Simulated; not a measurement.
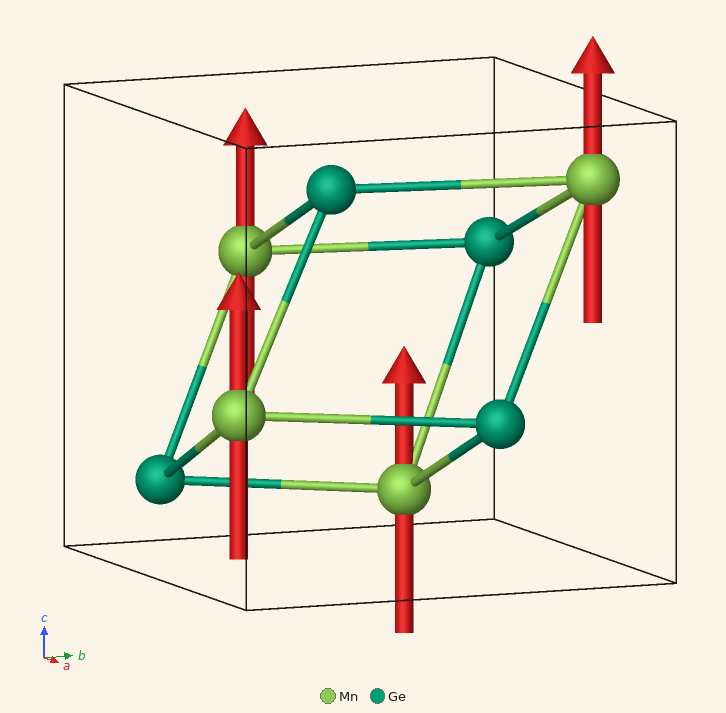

This ball-and-stick model is shown slightly off an axis. One simulation cell is framed, with atoms on its boundary repeated. Arrows are the site magnetic moments above 0.25 μB; longer means larger, and red and blue are up and down (without spin-orbit coupling the axis itself is arbitrary).

This is the state reached for MnGe. Calculation details: unnamed code, DFT PBE, scalar-relativistic, plane waves, PAW; plane waves up to 420 eV, an 8×8×8 grid in reciprocal space, Gaussian smearing of 0.1 eV, collinear spins.

Characterise the magnetic order.

Ferromagnetic (within this cell). Site moments: 4 Mn +2.1 μB. The net spin moment of the whole cell is 8.0 μB, including what lies between the atoms and on sites without an arrow.

Starting structure: a structure listed in the Materials Project. The picture shows the end point of a geometry optimisation with DFT PBE, scalar-relativistic, plane waves, PAW.

Time and hardware: the PBE cell relaxation behind this (8 atoms in its input) took 6.5 min on one thread of Arm Neoverse V2, with a peak memory of 0.76 GiB. The host was shared, so the time is rough. The program was a development build.
